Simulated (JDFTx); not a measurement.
Geometry relaxation of MgB2 (part 1 of 2)

The run: geometry relaxation of MgB2 (P6/mmm, 3 atoms in the cell). Method and program: Kohn-Sham DFT of a periodic cell, PBE, PseudoDojo-SR-PBE-0.5-standard, no spin polarisation (JDFTx 1.7.0 (patched build)).

The structure derives from an entry of the Crystallography Open Database.

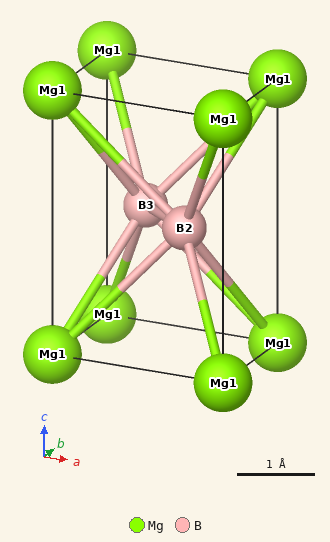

*The input geometry (ball-and-stick view of the cell of the calculation, seen slightly off an axis; atoms are numbered from 1 in the order of the input). An atom can appear more than once, as a periodic image.*

Near neighbours in the periodic cell (some may lie outside the picture): Mg has 12 B at 2.51 Å; B has 3 B at 1.78 Å and 6 Mg at 2.51 Å.

**The input**
```
lattice \
    5.8298050945    -2.9149025472     0.0000000000 \
    0.0000000000     5.0487593110     0.0000000000 \
    0.0000000000     0.0000000000     6.6575051371
coords-type Lattice
ion Mg     0.0000000000     0.0000000000     0.0000000000 1
ion B      0.6666666667     0.3333333333     0.5000000000 1
ion B      0.3333333333     0.6666666667     0.5000000000 1

ion-species pseudo/Mg.upf
ion-species pseudo/B.upf
elec-cutoff 42 336
elec-ex-corr gga-PBE
kpoint-folding 6 6 5
elec-smearing Fermi 0.0018374661
elec-n-bands 14
electronic-SCF nIterations 100 energyDiffThreshold 1e-09
electronic-minimize nIterations 30 energyDiffThreshold 1e-7
forces-output-coords Cartesian
lattice-minimize nIterations 40 energyDiffThreshold 1e-6

dump-name run.$VAR
dump End Ecomponents EigStats BandEigs Kpoints Forces Stress
```

Run on 1 thread of Intel Xeon (Granite Rapids), 32 GiB of memory available, shared host.

Launched with:
```bash
jdftx -c 1 -i MgB2.in -o MgB2.out
```

**The program's output**
```
*************** JDFTx 1.7.0 (patched build) ***************

Input parsed successfully to the following command list (including defaults):
[... the input with its defaults ...]

---------- Setting up symmetries ----------

Found 24 point-group symmetries of the bravais lattice
Found 24 space-group symmetries with basis
Applied RMS atom displacement 2.7482e-10 bohrs to make symmetries exact.

---------- Initializing the Grid ----------
R =
[      5.82981      -2.9149            0  ]
[            0      5.04876            0  ]
[            0            0      6.65751  ]
unit cell volume = 195.952
G =
[    1.07777    0.62225         -0  ]
[          0     1.2445          0  ]
[          0         -0   0.943775  ]
Minimum fftbox size, Smin = [  52  52  56  ]
Chosen fftbox size, S = [  54  54  56  ]

---------- Initializing tighter grid for wavefunction operations ----------
R =
[      5.82981      -2.9149            0  ]
[            0      5.04876            0  ]
[            0            0      6.65751  ]
unit cell volume = 195.952
G =
[    1.07777    0.62225         -0  ]
[          0     1.2445          0  ]
[          0         -0   0.943775  ]
Minimum fftbox size, Smin = [  36  36  40  ]
Chosen fftbox size, S = [  36  36  40  ]

---------- Exchange Correlation functional ----------
Initalized PBE GGA exchange.
Initalized PBE GGA correlation.

---------- Setting up pseudopotentials ----------
Width of ionic core gaussian charges (only for fluid interactions / plotting) set to 0

Reading pseudopotential file 'pseudo/Mg.upf':
  'Mg' pseudopotential, 'PBE' functional
  Generated using ONCVPSP code by D. R. Hamann
  10 valence electrons, 3 orbitals, 4 projectors, 1001 radial grid points, with lMax = 1
    2S    l: 0   occupation:  2.0   eigenvalue: -2.934267
    2P    l: 1   occupation:  6.0   eigenvalue: -1.713025
    3S    l: 0   occupation:  2.0   eigenvalue: -0.172924
  Core radius for overlap checks: 1.50 bohrs.

Reading pseudopotential file 'pseudo/B.upf':
  'B' pseudopotential, 'PBE' functional
  Generated using ONCVPSP code by D. R. Hamann
  3 valence electrons, 2 orbitals, 4 projectors, 1001 radial grid points, with lMax = 1
    2S    l: 0   occupation:  2.0   eigenvalue: -0.347027
    2P    l: 1   occupation:  1.0   eigenvalue: -0.132548
  Core radius for overlap checks: 1.18 bohrs.

Initialized 2 species with 3 total atoms.

Folded 1 k-points by 6x6x5 to 180 k-points.

---------- Setting up k-points, bands, fillings ----------
Reduced to 21 k-points under symmetry.
Computing the number of bands and number of electrons
Calculating initial fillings.
nElectrons:  16.000000   nBands: 14   nStates: 21

----- Setting up reduced wavefunction bases (one per k-point) -----
average nbasis = 2547.572 , ideal nbasis = 2547.523

---------- Setting up ewald sum ----------
Optimum gaussian width for ewald sums = 1.929478 bohr.
Real space sum over 1089 unit cells with max indices [  5  5  4  ]
Reciprocal space sum over 2535 terms with max indices [  6  6  7  ]

---------- Allocating electronic variables ----------
Initializing wave functions:  linear combination of atomic orbitals
Note: number of bands (14) exceeds available atomic orbitals (13)
Mg pseudo-atom occupations:   s ( 2 2 )  p ( 6 )
B pseudo-atom occupations:   s ( 2 )  p ( 1 )
	FillingsUpdate:  mu: +0.403782208  nElectrons: 16.000000
LCAOMinimize: Iter:   0  F: -64.9960378699521470  |grad|_K:  3.926e-03  alpha:  1.000e+00
	FillingsUpdate:  mu: +0.353050814  nElectrons: 16.000000
LCAOMinimize: Iter:   1  F: -65.0291852886166595  |grad|_K:  1.543e-03  alpha:  8.641e-01  linmin:  5.698e-02  cgtest: -6.594e-01
LCAOMinimize: 	Bad step direction: g.d > 0.
[... 12 lines of inner loops ...]
	FillingsUpdate:  mu: +0.363128430  nElectrons: 16.000000
LCAOMinimize: Iter:   6  F: -65.0321963643503267  |grad|_K:  1.313e-08  alpha:  7.600e-01  linmin: -1.435e-02  cgtest:  8.531e-02
LCAOMinimize: Encountered beta<0, resetting CG.
LCAOMinimize: Converged (|Delta F|<1.000000e-06 for 2 iters).

--------- Lattice Minimization ---------

-------- Electronic minimization -----------
Will mix electronic density at each iteration.
	FillingsUpdate:  mu: +0.363128430  nElectrons: 16.000000
	FillingsUpdate:  mu: +0.350720443  nElectrons: 16.000000
SCF: Cycle:  0   F: -65.090137876564356   dF: -5.794e-02   |Residual|: 7.091e-02   |deigs|: 1.116e-01
	FillingsUpdate:  mu: +0.339053165  nElectrons: 16.000000
SCF: Cycle:  1   F: -65.100094401803389   dF: -9.957e-03   |Residual|: 2.851e-02   |deigs|: 2.006e-02
	FillingsUpdate:  mu: +0.335695675  nElectrons: 16.000000
SCF: Cycle:  2   F: -65.101416212305722   dF: -1.322e-03   |Residual|: 1.061e-02   |deigs|: 8.240e-03
	FillingsUpdate:  mu: +0.335588961  nElectrons: 16.000000
SCF: Cycle:  3   F: -65.101423918030335   dF: -7.706e-06   |Residual|: 2.093e-03   |deigs|: 1.397e-03
	FillingsUpdate:  mu: +0.335552677  nElectrons: 16.000000
SCF: Cycle:  4   F: -65.101425562123225   dF: -1.644e-06   |Residual|: 4.593e-04   |deigs|: 5.913e-04
	FillingsUpdate:  mu: +0.335571981  nElectrons: 16.000000
SCF: Cycle:  5   F: -65.101425684180242   dF: -1.221e-07   |Residual|: 8.012e-05   |deigs|: 1.465e-04
	FillingsUpdate:  mu: +0.335576448  nElectrons: 16.000000
SCF: Cycle:  6   F: -65.101425717200726   dF: -3.302e-08   |Residual|: 3.036e-05   |deigs|: 1.055e-04
	FillingsUpdate:  mu: +0.335579228  nElectrons: 16.000000
SCF: Cycle:  7   F: -65.101425723591902   dF: -6.391e-09   |Residual|: 1.957e-05   |deigs|: 1.014e-04
	FillingsUpdate:  mu: +0.335578496  nElectrons: 16.000000
SCF: Cycle:  8   F: -65.101425725509131   dF: -1.917e-09   |Residual|: 4.097e-06   |deigs|: 8.701e-05
	FillingsUpdate:  mu: +0.335578712  nElectrons: 16.000000
SCF: Cycle:  9   F: -65.101425725840059   dF: -3.309e-10   |Residual|: 2.386e-06   |deigs|: 7.595e-05
	FillingsUpdate:  mu: +0.335578640  nElectrons: 16.000000
SCF: Cycle: 10   F: -65.101425725946470   dF: -1.064e-10   |Residual|: 1.710e-06   |deigs|: 2.359e-04
SCF: Converged (|Delta E|<1.000000e-09 for 2 iters).

Setting wave functions to eigenvectors of Hamiltonian
# Lattice vectors:
R =
[      5.82981      -2.9149            0  ]
[            0      5.04876            0  ]
[            0            0      6.65751  ]
unit cell volume = 195.952

# Strain tensor in Cartesian coordinates:
[            0            0            0  ]
[            0            0            0  ]
[            0            0            0  ]

# Stress tensor in Cartesian coordinates [Eh/a0^3]:
[ -3.79773e-05            0            0  ]
[            0 -3.79773e-05            0  ]
[            0            0  0.000163197  ]

# Ionic positions in lattice coordinates:
ion Mg   0.000000000000000   0.000000000000000   0.000000000000000 1
ion B   0.666666666666667   0.333333333333333   0.500000000000000 1
ion B   0.333333333333333   0.666666666666667   0.500000000000000 1

# Forces in Cartesian coordinates:
force Mg  -0.000000000000000  -0.000000000000000   0.000000000000000 1
force B   0.000000000000000  -0.000000000000000   0.000000000000000 1
force B  -0.000000000000000  -0.000000000000000   0.000000000000000 1

# Energy components:
   Eewald =      -36.9279620084457250
       EH =       20.3521723628520803
     Eloc =      -58.3610171840821437
      Enl =      -18.0132458756243459
      Exc =      -10.4195056791076883
 Exc_core =        0.1900099684273479
       KE =       38.0784551107630591
-------------------------------------
     Etot =      -65.1010933052174181
       TS =        0.0003324207290545
-------------------------------------
        F =      -65.1014257259464699

LatticeMinimize: Iter:   0  F: -65.101425725946470  |grad|_K:  5.796e-03

#--- Lowdin population analysis ---
# oxidation-state Mg +1.646
# oxidation-state B -0.779 -0.779

-------- Electronic minimization -----------
Will mix electronic density at each iteration.
	FillingsUpdate:  mu: +0.335578640  nElectrons: 16.000000
	FillingsUpdate:  mu: +0.335755126  nElectrons: 16.000000
SCF: Cycle:  0   F: -65.101458331024318   dF: -1.599e-06   |Residual|: 2.820e-04   |deigs|: 9.776e-05
	FillingsUpdate:  mu: +0.335756593  nElectrons: 16.000000
SCF: Cycle:  1   F: -65.101458513099502   dF: -1.821e-07   |Residual|: 1.253e-04   |deigs|: 6.194e-05
	FillingsUpdate:  mu: +0.335755101  nElectrons: 16.000000
SCF: Cycle:  2   F: -65.101458548166804   dF: -3.507e-08   |Residual|: 3.969e-05   |deigs|: 4.618e-05
	FillingsUpdate:  mu: +0.335751816  nElectrons: 16.000000
SCF: Cycle:  3   F: -65.101458549692481   dF: -1.526e-09   |Residual|: 6.306e-06   |deigs|: 2.099e-05
	FillingsUpdate:  mu: +0.335751244  nElectrons: 16.000000
SCF: Cycle:  4   F: -65.101458549995783   dF: -3.033e-10   |Residual|: 2.283e-06   |deigs|: 1.710e-05
	FillingsUpdate:  mu: +0.335751140  nElectrons: 16.000000
SCF: Cycle:  5   F: -65.101458550053351   dF: -5.757e-11   |Residual|: 9.355e-07   |deigs|: 6.318e-05
SCF: Converged (|Delta E|<1.000000e-09 for 2 iters).

Setting wave functions to eigenvectors of Hamiltonian
LatticeMinimize: 	Wolfe criterion not satisfied: alpha: 1  (E-E0)/|gdotd0|: -0.977033  gdotd/gdotd0: 0.952805 (taking cubic step)

-------- Electronic minimization -----------
Will mix electronic density at each iteration.
	FillingsUpdate:  mu: +0.335751140  nElectrons: 16.000000
	FillingsUpdate:  mu: +0.336094217  nElectrons: 16.000000
SCF: Cycle:  0   F: -65.101518599641707   dF: -6.438e-06   |Residual|: 5.677e-04   |deigs|: 2.323e-05
	FillingsUpdate:  mu: +0.336095833  nElectrons: 16.000000
SCF: Cycle:  1   F: -65.101519168880586   dF: -5.692e-07   |Residual|: 2.652e-04   |deigs|: 1.067e-04
	FillingsUpdate:  mu: +0.336091290  nElectrons: 16.000000
SCF: Cycle:  2   F: -65.101519310987115   dF: -1.421e-07   |Residual|: 7.766e-05   |deigs|: 8.235e-05
	FillingsUpdate:  mu: +0.336083995  nElectrons: 16.000000
SCF: Cycle:  3   F: -65.101519315295434   dF: -4.308e-09   |Residual|: 1.299e-05   |deigs|: 7.572e-06
	FillingsUpdate:  mu: +0.336083831  nElectrons: 16.000000
SCF: Cycle:  4   F: -65.101519316451700   dF: -1.156e-09   |Residual|: 5.357e-06   |deigs|: 7.505e-06
	FillingsUpdate:  mu: +0.336083116  nElectrons: 16.000000
SCF: Cycle:  5   F: -65.101519316662944   dF: -2.112e-10   |Residual|: 4.944e-06   |deigs|: 5.177e-06
	FillingsUpdate:  mu: +0.336083407  nElectrons: 16.000000
SCF: Cycle:  6   F: -65.101519316743136   dF: -8.019e-11   |Residual|: 7.190e-07   |deigs|: 5.434e-06
SCF: Converged (|Delta E|<1.000000e-09 for 2 iters).

Setting wave functions to eigenvectors of Hamiltonian
# Lattice vectors:
R =
[      5.83366     -2.91683            0  ]
[  3.82175e-14       5.0521            0  ]
[            0            0      6.63859  ]
unit cell volume = 195.654

# Strain tensor in Cartesian coordinates:
[   0.00066185            0            0  ]
[            0   0.00066185            0  ]
[            0            0   -0.0028419  ]

# Stress tensor in Cartesian coordinates [Eh/a0^3]:
[ -2.95459e-05            0            0  ]
[            0 -2.95459e-05            0  ]
[            0            0  0.000140881  ]

# Ionic positions in lattice coordinates:
ion Mg  -0.000000000000000   0.000000000000000  -0.000000000000000 1
ion B   0.666666666666667   0.333333333333333   0.500000000000000 1
ion B   0.333333333333333   0.666666666666667   0.500000000000000 1

# Forces in Cartesian coordinates:
force Mg   0.000000000000000  -0.000000000000000  -0.000000000000000 1
force B   0.000000000000000   0.000000000000000   0.000000000000000 1
force B   0.000000000000000   0.000000000000000   0.000000000000000 1

# Energy components:
   Eewald =      -36.9473928340418070
       EH =       20.3449355076448377
     Eloc =      -58.3348406332638874
      Enl =      -18.0136625702425732
      Exc =      -10.4199404437320116
 Exc_core =        0.1900099654664406
       KE =       38.0796679376114469
-------------------------------------
     Etot =      -65.1012230705575519
       TS =        0.0002962461855776
-------------------------------------
        F =      -65.1015193167431363

LatticeMinimize: Iter:   1  F: -65.101519316743136  |grad|_K:  4.950e-03  alpha:  3.000e+00  linmin: -9.996e-01

#--- Lowdin population analysis ---
# oxidation-state Mg +1.647
# oxidation-state B -0.780 -0.780

-------- Electronic minimization -----------
Will mix electronic density at each iteration.
	FillingsUpdate:  mu: +0.336083407  nElectrons: 16.000000
	FillingsUpdate:  mu: +0.338964909  nElectrons: 16.000000
SCF: Cycle:  0   F: -65.101696918040474   dF: -4.168e-04   |Residual|: 4.884e-03   |deigs|: 2.470e-04
	FillingsUpdate:  mu: +0.338900959  nElectrons: 16.000000
SCF: Cycle:  1   F: -65.101729043432144   dF: -3.213e-05   |Residual|: 2.440e-03   |deigs|: 9.093e-04
	FillingsUpdate:  mu: +0.338801711  nElectrons: 16.000000
SCF: Cycle:  2   F: -65.101738739258039   dF: -9.696e-06   |Residual|: 6.708e-04   |deigs|: 7.827e-04
	FillingsUpdate:  mu: +0.338754210  nElectrons: 16.000000
SCF: Cycle:  3   F: -65.101738911714719   dF: -1.725e-07   |Residual|: 1.395e-04   |deigs|: 5.916e-05
	FillingsUpdate:  mu: +0.338743335  nElectrons: 16.000000
SCF: Cycle:  4   F: -65.101738976146393   dF: -6.443e-08   |Residual|: 4.737e-05   |deigs|: 3.415e-05
	FillingsUpdate:  mu: +0.338743179  nElectrons: 16.000000
SCF: Cycle:  5   F: -65.101738986608495   dF: -1.046e-08   |Residual|: 2.337e-05   |deigs|: 1.062e-05
	FillingsUpdate:  mu: +0.338742089  nElectrons: 16.000000
SCF: Cycle:  6   F: -65.101738991274303   dF: -4.666e-09   |Residual|: 6.761e-06   |deigs|: 8.650e-06
	FillingsUpdate:  mu: +0.338741987  nElectrons: 16.000000
SCF: Cycle:  7   F: -65.101738991954420   dF: -6.801e-10   |Residual|: 3.566e-06   |deigs|: 6.406e-06
	FillingsUpdate:  mu: +0.338741857  nElectrons: 16.000000
SCF: Cycle:  8   F: -65.101738992235710   dF: -2.813e-10   |Residual|: 1.320e-06   |deigs|: 4.968e-06
SCF: Converged (|Delta E|<1.000000e-09 for 2 iters).

Setting wave functions to eigenvectors of Hamiltonian
# Lattice vectors:
R =
[      5.85261     -2.92631            0  ]
[  2.26239e-13      5.06851            0  ]
[            0            0      6.53342  ]
unit cell volume = 193.808

# Strain tensor in Cartesian coordinates:
[   0.00391203  3.87288e-14            0  ]
[  3.88072e-14   0.00391203            0  ]
[            0            0   -0.0186381  ]

# Stress tensor in Cartesian coordinates [Eh/a0^3]:
[  1.94186e-05            0            0  ]
[            0  1.94186e-05            0  ]
[            0            0 -9.48128e-06  ]

# Ionic positions in lattice coordinates:
ion Mg  -0.000000000000000   0.000000000000000  -0.000000000000000 1
ion B   0.666666666666667   0.333333333333333   0.500000000000000 1
ion B   0.333333333333333   0.666666666666667   0.500000000000000 1

# Forces in Cartesian coordinates:
force Mg  -0.000000000000000  -0.000000000000000  -0.000000000000000 1
force B   0.000000000000000   0.000000000000000   0.000000000000000 1
force B  -0.000000000000000   0.000000000000000   0.000000000000000 1

# Energy components:
   Eewald =      -37.0672583980243999
       EH =       20.2984105452972408
     Eloc =      -58.1732228023039966
      Enl =      -18.0165836959339138
      Exc =      -10.4234584651720752
 Exc_core =        0.1900099523325484
       KE =       38.0905698854783381
-------------------------------------
     Etot =      -65.1015329783262757
       TS =        0.0002060139094363
-------------------------------------
        F =      -65.1017389922357097

LatticeMinimize: Iter:   2  F: -65.101738992235710  |grad|_K:  9.694e-04  alpha:  1.000e+00  linmin:  5.767e-01

#--- Lowdin population analysis ---
# oxidation-state Mg +1.654
# oxidation-state B -0.785 -0.785
```
